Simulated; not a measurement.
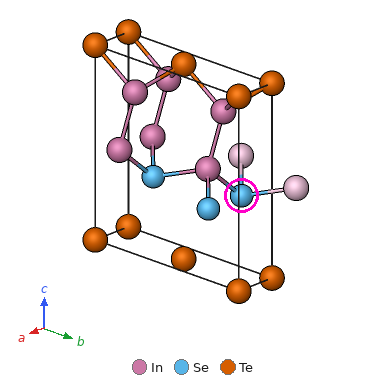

View slightly off an axis, drawn as a ball-and-stick model. One unit cell is outlined, and atoms on its boundary appear in each equivalent place. The neighbours of the ringed atom that lie outside the box are added in fainter colours.

**Count the atoms and give the formula.**

In$_{2}$TeSe. The cell holds 4 In, 2 Te, 2 Se, counting shared atoms by their share.

**What is the environment of the ringed atom?**

It is a selenium atom, bonded to three In in a trigonal pyramidal arrangement.

**What is Te bonded to?**

Three In in a trigonal pyramidal arrangement.

**What is the topology of the bonding, in broad terms?**

The contacts within bonding distance build In2TeSe layers parallel to (001).

The cell started as an entry, possibly a prediction, of the Crystallography Open Database, with elements exchanged, so it need not be a known form of the compound. Earlier steps of the study may have refined or changed the cell and positions. It was set up as input for a calculation with the program.

Cost: the run behind this (8 atoms in its input, 3 SCF iterations) was stopped at its time limit after 2.2 min of wall time on one thread of Intel Xeon 6975P-C (Granite Rapids), with a peak memory of 1.1 GiB. The host was shared, so the time is rough. The program was a development build.
